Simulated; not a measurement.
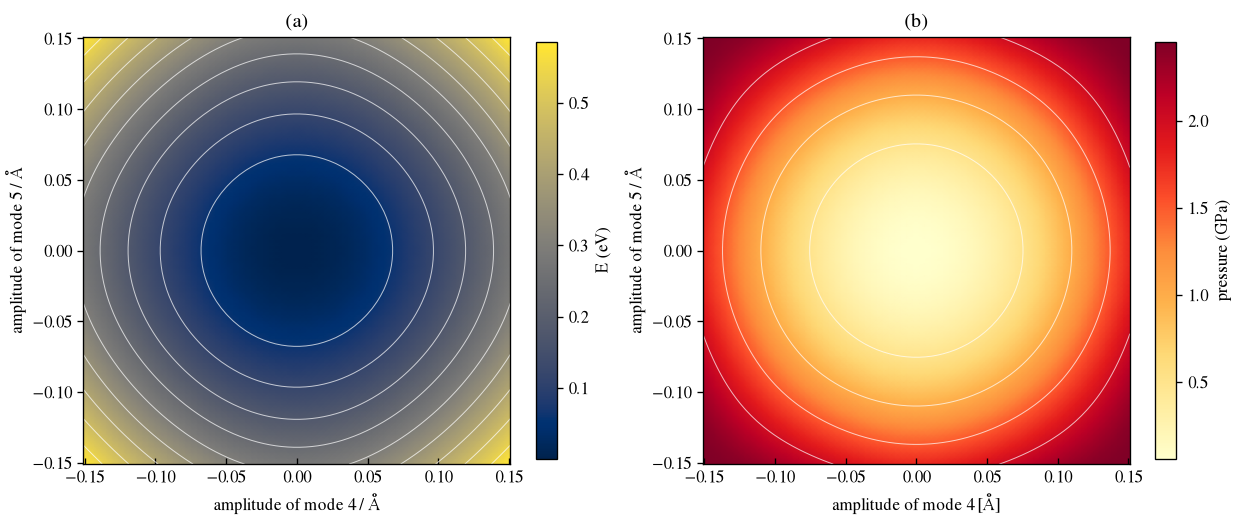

Fe3Co (P4/mmm, No. 123; 4 atoms in the cell). 
- The energy is mapped over two normal modes frozen in (zone-centre modes of the 4-atom cell of this scan).
- Coordinates scanned: (1) amplitude of mode 4 (181 cm⁻¹), largest displacement; (2) amplitude of mode 5 (181 cm⁻¹), largest displacement.
- Nothing is relaxed (the cell and all other modes fixed).
- The scan uses an 11 × 11 grid; 21 points were computed and 100 follow by symmetry.
- Points are written as (first, second).
- Energies are in eV per cell, from the lowest grid point.
- The electronic state followed may not be the lowest one.
- These are results of DFT PBEsol, scalar-relativistic, plane waves, PAW, not measurements. Settings: cutoff 520 eV, k-mesh 10×10×14 in the order of the run's cell vectors, gaussian smearing 0.15 eV, spin-polarised.

Panel (a) is the energy; panel (b) is the computed pressure, in GPa.

The picture shows a smooth colour map with a few white contour lines. Between grid points the surface is interpolated.

How does the pressure vary over the map, and what is it at the lowest grid point?

It runs from 0.06 GPa at (0.000 Å, 0.000 Å) to 2.45 GPa at (−0.151 Å, −0.151 Å). At the lowest grid point, (0.000 Å, 0.000 Å), it is 0.06 GPa.

PAW datasets: the set soft_1.

A run of the calculation behind this (4 atoms in its input) took 15 min (wall time) on 4 threads of Intel Xeon 6975P-C (Granite Rapids). Launch command: `dft run input.yaml --threads 4 --pin off --max-ram 8192MiB --backend cpu --events-out ev --progress --plain --runs-dir out`. The host was shared, so the time is rough. The program was a development build.
